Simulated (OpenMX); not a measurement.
System: InTe.

The calculation's input:

```
from ase.io import read
from ase.calculators.openmx import OpenMX
from ase.calculators.mixing import SumCalculator
from dftd4.ase import DFTD4

atoms = read('InTe.cif')

def calculator():
    omx = OpenMX(
        label='InTe',
        command='openmx',
        nohup=True,
        xc='GGA-PBE',
        kpts=(5, 5, 5),
        system_currentdirectory='./',
        data_path='./DFT_DATA13',
        level_of_fileout=1,
        definition_of_atomic_species=[['Te', 'Te7.0-s3p3d2f1', 'Te_PBE13'], ['In', 'In7.0-s3p2d2f1', 'In_PBE13']],
        atoms_speciesandcoordinates_unit='Ang',
        atoms_speciesandcoordinates=[['1', 'Te', '0', '0', '0', 8.0, 8.0], ['2', 'Te', '0', '0', '0', 8.0, 8.0], ['3', 'Te', '0', '0', '0', 8.0, 8.0], ['4', 'Te', '0', '0', '0', 8.0, 8.0], ['5', 'In', '0', '0', '0', 6.5, 6.5], ['6', 'In', '0', '0', '0', 6.5, 6.5], ['7', 'In', '0', '0', '0', 6.5, 6.5], ['8', 'In', '0', '0', '0', 6.5, 6.5]],
        scf_spinpolarization='off',
        scf_electronictemperature=580.226,
        scf_energycutoff=500.0,
        scf_maxiter=100,
        scf_eigenvaluesolver='band',
        scf_mixing_type='rmm-diisk',
        scf_init_mixing_weight=0.05,
        scf_min_mixing_weight=0.001,
        scf_max_mixing_weight=0.3,
        scf_mixing_history=25,
        scf_mixing_startpulay=8,
        scf_criterion=1e-08,
    )
    return SumCalculator([omx, DFTD4(method='pbe')])

atoms.calc = calculator()
print('forces_eV_A', atoms.get_forces().round(6).tolist())
print('energy_eV', round(atoms.get_potential_energy(), 6))
print('dispersion_eV', round(atoms.calc.mixer.calcs[1].get_potential_energy(atoms), 6))
```

Run with:

```sh
python run.py > run.log
```

Below, planes, directions and counts refer to the conventional cell (a = 6.16 Å, b = 6.16 Å, c = 6.16 Å, α = 90.00°, β = 90.00°, γ = 90.00°).

Space group Fm-3m.

Theory: OpenMX 3.8.5, Kohn-Sham DFT of a periodic cell, PBE with D4, OpenMX 2013 PBE set.

Predict the valence pseudo-density between the atoms.

In–Te (3.08 Å): ρ is about 0.2 e/Å³ halfway.

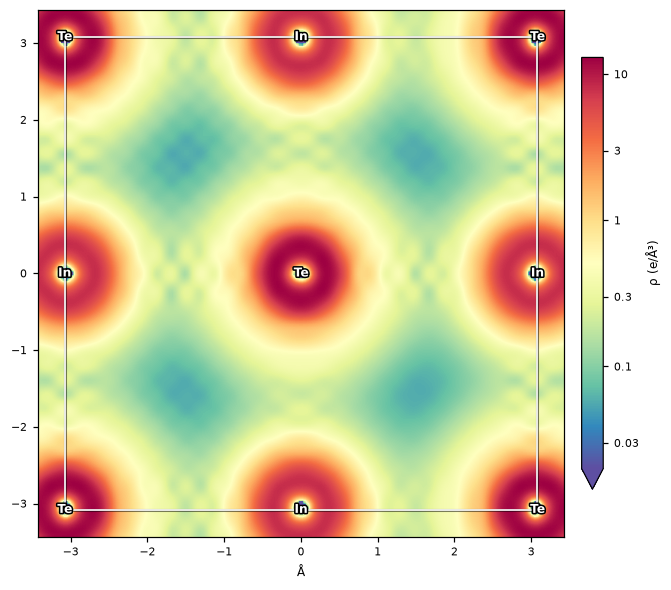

Computed valence pseudo-density on the (001) plane of the conventional cell. 

The density is the valence pseudo-density of a pseudopotential calculation; it isn't the true density close to the nuclei.

Cost: the OpenMX run behind this (8 atoms in its input) took 8.3 min on one thread of Arm Neoverse V1. The host was shared with other jobs, which can slow a run.
